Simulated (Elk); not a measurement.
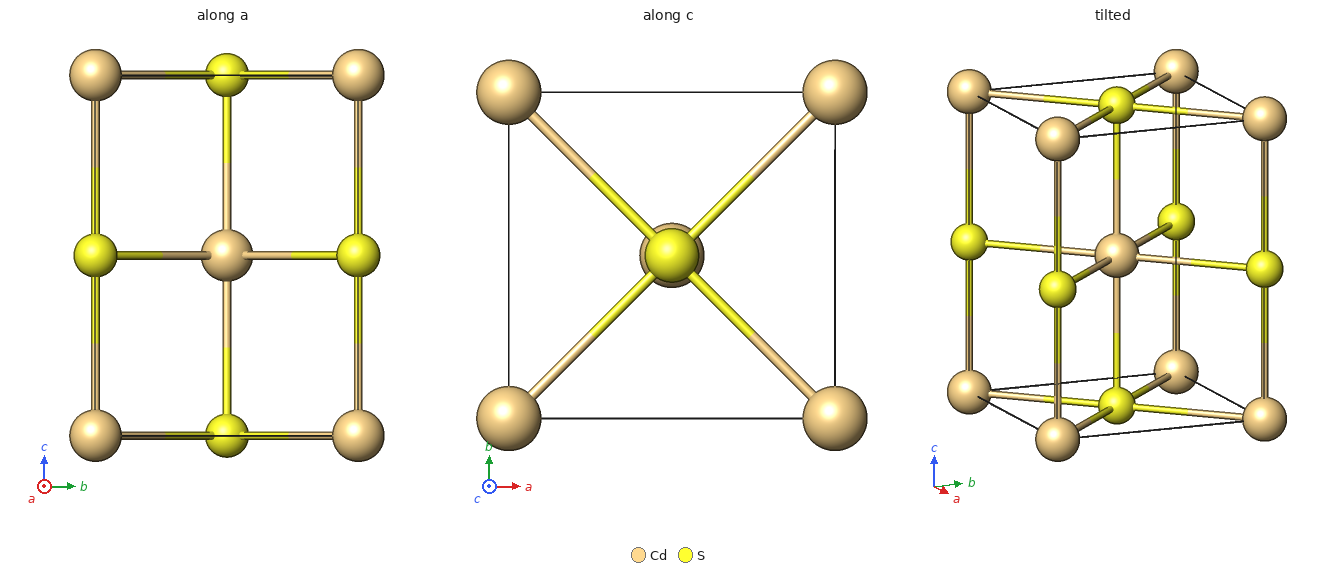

Shown here is a ball-and-stick view of the crystal, taken along the a axis, along the c axis and slightly off an axis. The parallelepiped is the conventional unit cell.

Explain the picture.

- The structure is one of CdS.
- The symmetry is that of I4/mmm (No. 139), on a body-centred tetragonal lattice.
- With Z = 2, the cell contains 2 Cd, 2 S.
- Cd is surrounded by six S in an octahedral arrangement. About every S there are six Cd in an octahedral arrangement.
- The bonds build a three-dimensional framework.

The model was built from a structure listed in the Materials Project. The cell was then strained or its atoms displaced on purpose. A calculation with Elk used it as input.

Run time: the Elk run behind this (2 atoms in its input) needed 46 s of wall time on one thread of Arm Neoverse N1. Launch command: `OMP_NUM_THREADS=1 elk`. The host was shared with other jobs, which can slow a run.
